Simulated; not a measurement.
System: CaFe₂As₂, space group Fmmm (No. 69).

The given structure:
```yaml
crystal:
  lattice:
    - [0.00000, 2.74760, 5.90119]
    - [2.74400, 0.00000, 5.90119]
    - [2.74400, 2.74760, 0.00000]
  atoms:
    - { symbol: Ca, position: [0.50000, 0.50000, 0.50000] }
    - { symbol: Fe, position: [0.25000, 0.25000, 0.25000] }
    - { symbol: Fe, position: [0.75000, 0.75000, 0.75000] }
    - { symbol: As, position: [0.87624, 0.87624, 0.12376] }
    - { symbol: As, position: [0.12376, 0.12376, 0.87624] }
```

Calculation: several magnetic starts of one crystal ranked at fixed atoms, signs over the magnetic atoms (u up, d down); plane-wave DFT of a periodic cell. Level: PBE.

- cell charge: 0 e
- exact exchange fraction: 0
- dispersion correction: none
- potentials: PAW default
- wave cutoff: 420 eV
- k mesh: 10x10x10
- occupation rule: Gaussian
- occupation width: 0.1 eV

Key: 1 = non-magnetic; 2 = ferromagnetic; 3 = parallel large; 4 = antiferromagnetic (signs ud).

Predict the energy above the lowest of each magnetic start.

Among these starts the lowest are no. 2 and no. 3, which are equal within what the calculation resolves; the next, no. 4, is 24.6 meV/atom higher.

```json
{"magnetic start": "no. 1", "energy above the lowest (meV/atom)": "79.2", "largest site moment (μB)": "0.000", "final order": "non-magnetic"}
{"magnetic start": "no. 2", "energy above the lowest (meV/atom)": "0.0", "largest site moment (μB)": "2.410", "final order": "ferromagnetic"}
{"magnetic start": "no. 3", "energy above the lowest (meV/atom)": "0.0", "largest site moment (μB)": "2.410", "final order": "ferromagnetic"}
{"magnetic start": "no. 4", "energy above the lowest (meV/atom)": "24.6", "largest site moment (μB)": "2.035", "final order": "antiferromagnetic"}
```

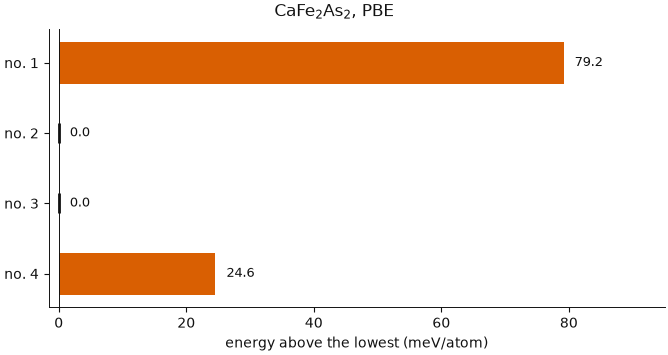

Cost: 4 timed runs behind this (PBE single point; inputs of 5 atoms) took 40 s to 7.4 min of wall time each, on one thread of Arm Neoverse V1. Launch command: `dft run input.yaml --threads 1 --pin off --max-ram 2560MiB --backend cpu --events-out ev --progress --plain --runs-dir out`. The hosts were shared, so the times are rough. The program was a development build.
